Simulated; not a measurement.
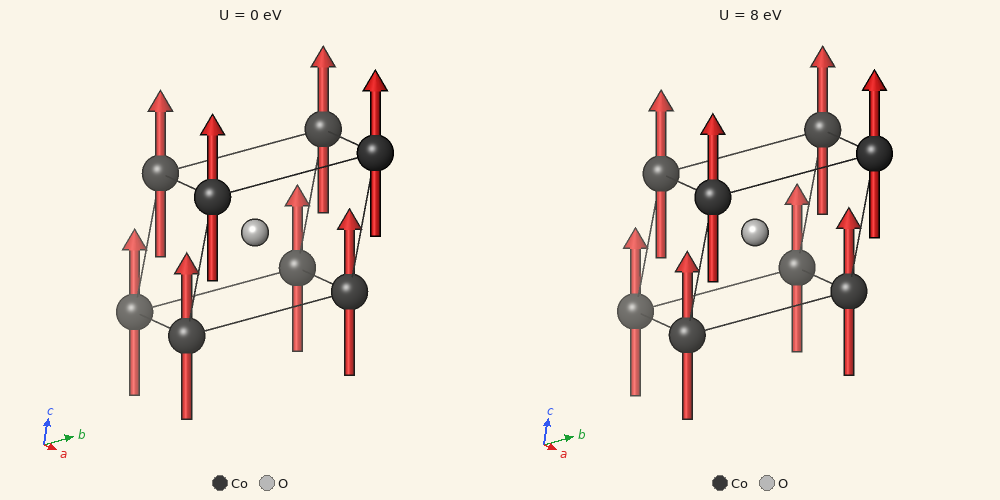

CoO, a = 4.247 Å, b = 4.247 Å, c = 4.247 Å, α = 90.29°, β = 89.71°, γ = 89.71°. The run's cell of 2 atoms at the smallest and the largest U, with site moments above 0.25 μB as arrows (red up, blue down). The cell is a structure listed in the Materials Project.

One fixed geometry was run with a growing Hubbard U on Co d. Alike in all runs: unnamed code; functional r2SCAN; potentials built-in PAW; cutoff 500 eV; k mesh 11 × 11 × 11 on the run's cell of 2 atoms; occupations fermi-dirac, width 0.05 eV; collinear spin, ferromagnetic start; no spin-orbit coupling.

```tsv
U (eV)	gap (eV)	mean size of the moment on Co (μB)	pressure (GPa)
0	0.43	2.60	0.4
1	1.06	2.62	2.1
2	?	?	?
3	2.02	2.65	5.0
4	2.15	2.66	6.3
5	2.25	2.68	7.5
6	2.35	2.69	8.7
8	2.49	2.71	11.0
```

What would you expect at U = 2 eV?

Answer. At U = 2 eV the run gave a gap of 1.66 eV, 2.63 μB on Co and a pressure of 3.6 GPa. A straight line between the neighbouring rows gives 1.54 eV and 2.63 μB, which is close.

Total energies at different U can't be compared. Each run keeps the state that it reached from its start, which need not be the lowest. Gaps are the least found among the computed k-points; where the band edges lie elsewhere, the true gap is smaller, at times by an eV.

Caveat: the PAW data sets were made with another functional, which shifts forces and pressure a little; a cell with one magnetic atom can't hold antiferromagnetic order, which such compounds often take.

Timing: 8 timed runs behind this (inputs of 2 atoms) took 33 s to 1.7 min of wall time each (median 99 s), on 2 threads of Arm Neoverse V2. Launch command: `dft run input.yaml --threads 2 --pin off --max-ram 5632MiB --backend cpu --events-out ev --progress --plain --runs-dir out`. The hosts were shared, and the program was a development build.
